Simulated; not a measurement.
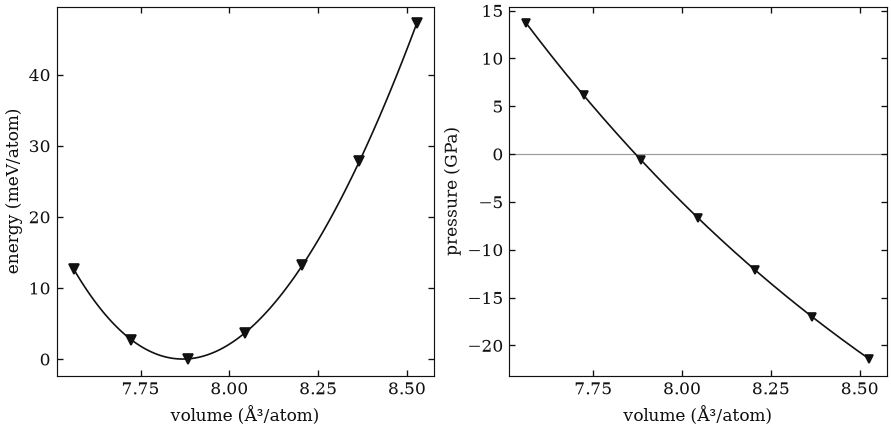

The figure shows the energy and pressure against volume for SiO₂, space group P4_2/mnm (No. 136).

Cell as given: a = 4.233 Å, b = 4.233 Å, c = 2.693 Å, α = 90.00°, β = 90.00°, γ = 90.00°; 6 atoms.

How it was computed, with an electronic-structure code: all-electron LAPW DFT, no spin polarisation; energies at scaled volumes of the given cell, shape and fractions fixed, counted from the fit's minimum, third-order Birch-Murnaghan fit. Level: PBEsol.

```csv
setting,value
k mesh,6×6×10
occupations,Fermi–Dirac
smearing width,0.05 eV
potentials,"all electron LAPW, scalar relativistic"
program settings,basis error eV/atom 0.001
```

**How stiff is the solid, and where is its volume at rest?**

A third-order Birch–Murnaghan fit gives V0 = 7.87 Å³/atom, B0 = 316 GPa and B′ = 4.2.

**How does the pressure vary with volume?**

It falls from 13.65 GPa at volume 7.5618 Å³/atom to −21.42 GPa at 8.5271 Å³/atom, and changes sign near 7.87 Å³/atom.

Keep in mind: the atomic fractions, and in a volume scan the shape, are frozen while scaling, which makes layered, chain and framework solids too stiff.

The PBEsol equation of state behind this (6 atoms in its input) took 2 min of wall time on 4 threads of Arm Neoverse V1. The host was shared, so the time is rough. The program was a development build.
